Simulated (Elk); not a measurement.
## Energy of Ac along an even scaling of the cell

System: Ac (1 atom in the cell).
Method: Kohn-Sham DFT of a periodic cell, PBEsol, APW+lo converged, no spin polarisation (Elk 11.2.3 (patched build)).

The 6 runs differ only in the geometry, by an even scaling of the cell at fixed fractional positions. The structure derives from an entry of the Crystallography Open Database.

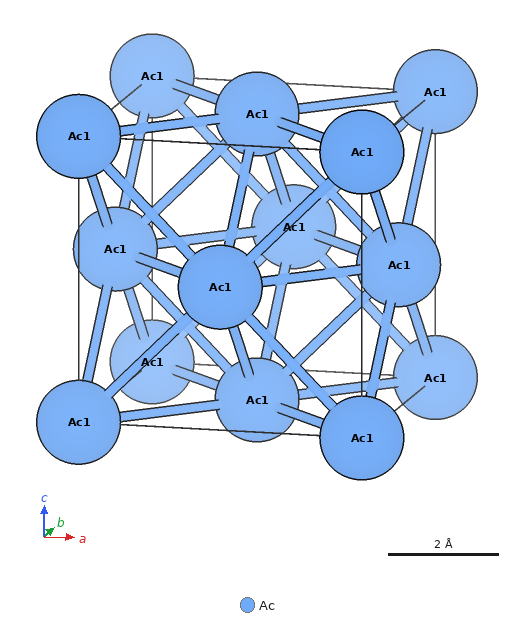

Figure 1. The structure of run 4 (ball-and-stick view of the cell 4 times as large as that of the calculation, set on its symmetry axes, seen slightly off an axis; atoms are numbered from 1 in the order of the input). An atom can appear more than once, as a periodic image.

### Input of run 4
```python
from ase.io import read
from dftd3.ase import DFTD3
from dftd4.ase import DFTD4
from ase.calculators.elk import ELK, ElkProfile

atoms = read("POSCAR", format="vasp")
params = {
    'tasks': [[0]],
    'xctype': 22,
    'ngridk': [9, 9, 9],
    'rgkmax': 10.0,
    'gmaxvr': 20.0,
    'lmaxapw': 10,
    'lmaxo': 8,
    'nrmtscf': 1.5,
    'nxlo': 2,
    'lorbcnd': True,
    'nempty': 8,
    'epspot': 1e-06,
    'epsengy': 1e-05,
    'maxscl': 120,
    'stype': 3,
    'swidth': 0.001837466,
    'tforce': True,
}
atoms.calc = ELK(profile=ElkProfile(command="elk", sppath="./"), directory=".", **params)
print("forces (eV/A)")
print(atoms.get_forces().round(5))
print("energy (eV)", atoms.get_potential_energy())
for name, calc in [('D3', DFTD3(method='pbesol', damping='d3zero')), ('D3(BJ)', DFTD3(method='pbesol', damping='d3bj')), ('D4', DFTD4(method='pbesol'))]:
    copy = atoms.copy()
    copy.calc = calc
    print("dispersion", name, "energy (eV)", copy.get_potential_energy())
print("Fermi level (eV)", atoms.calc.get_fermi_level())
```

Command:
```bash
OMP_NUM_THREADS=2 python run.py
```

Lattice vectors (Å) and fractional positions of run 4:
```
   0.000000    2.673087    2.673087
   2.673087    0.000000    2.673087
   2.673087    2.673087    0.000000
Ac  0.000000  0.000000  0.000000
```

Run 5 has the same physical settings and fractional positions; its lattice vectors (Å) are:
```
   0.000000    2.690445    2.690445
   2.690445    0.000000    2.690445
   2.690445    2.690445    0.000000
```

### Results, with one run withheld

| run | volume per atom (Å³) | free energy per atom, from the lowest run given (meV) |
| --- | --- | --- |
| 1 | 35.953 | 82.35 |
| 2 | 36.702 | 59.03 |
| 3 | 37.451 | 39.43 |
| 4 | 38.201 | 23.26 |
| 5 | 38.950 | ? |
| 6 | 39.699 | 0.00 |

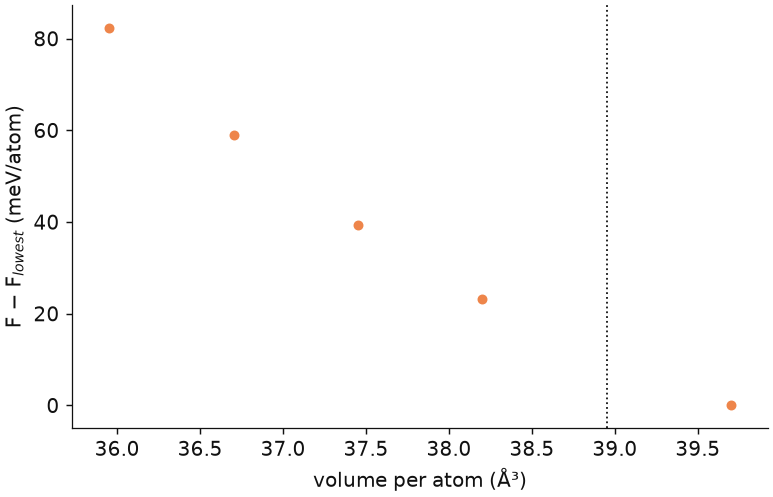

Figure 2. Free energy per atom of the runs given; the dotted line marks run 5.

Fit the runs given and predict run 5.

A cubic polynomial in V^(−2/3) (the Birch–Murnaghan form), fitted to the 5 runs given, misses them by at most 0.01 meV per atom. With x = V^(−2/3) − 0.08916 Å⁻², it reads F = 36.844 + 14613 x + 9.9313e+05 x² + 2.0633e+05 x³ (meV per atom). At run 5 it gives 10.21 meV per atom, and the run itself gives 10.19. The fit has no minimum inside this range.

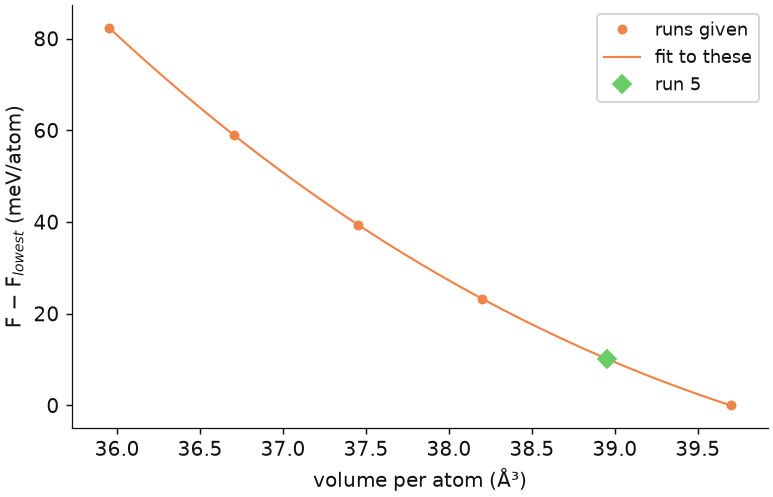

Figure 3. The fit and the withheld run.

### End of the output (run 5)
```
[...]
 Madelung                    :     -33079.376708995
 xc potential                :     -585.29113371706
 exchange                    :     -438.03370387550
 correlation                 :     -6.1923183422611
 electron entropic           :    -0.53190728897404E-03
 total energy                :     -25779.567958461



Charges :
 core                        :    68.00000000
 valence                     :    21.00000000
 interstitial                :    2.349196765
 muffin-tins (core leakage)
  species : 1 (Ac)
   atom 1                    :    86.65080323     (  0.3363670274E-05)
 total in muffin-tins        :    86.65080323
 total calculated charge     :    89.00004787
 total charge                :    89.00000000
 error                       :   0.4786916429E-04

┌──────────────────────────────┐
│ Self-consistent loop stopped │
└──────────────────────────────┘

Wrote STATE.OUT

Warning : forces can be off the total's slope at a low rgkmax or by a GGA

Forces :
 species :    1 (Ac)
  atom :    1
   Hellmann-Feynman          :     0.00000000   -0.00000000    0.00000000
   IBS                       :    -0.00000000    0.00000000   -0.00000000
   total force               :     0.00000000    0.00000000    0.00000000
   total magnitude           :     0.00000000
```

The program warns: forces can be off the total's slope: 2 to 8 per cent in diamond at rgkmax 7 and under, 4e-4 Ha/bohr in iron by PBE: check them with a larger rgkmax. Spin–orbit coupling is left out, which matters for Ac.

Timing: 6 timed runs behind this (PBEsol equation of state) needed 17 to 18 s of wall time each (median 18 s), on 2 threads of Arm Neoverse V2. The hosts were shared with other jobs, which can slow a run.
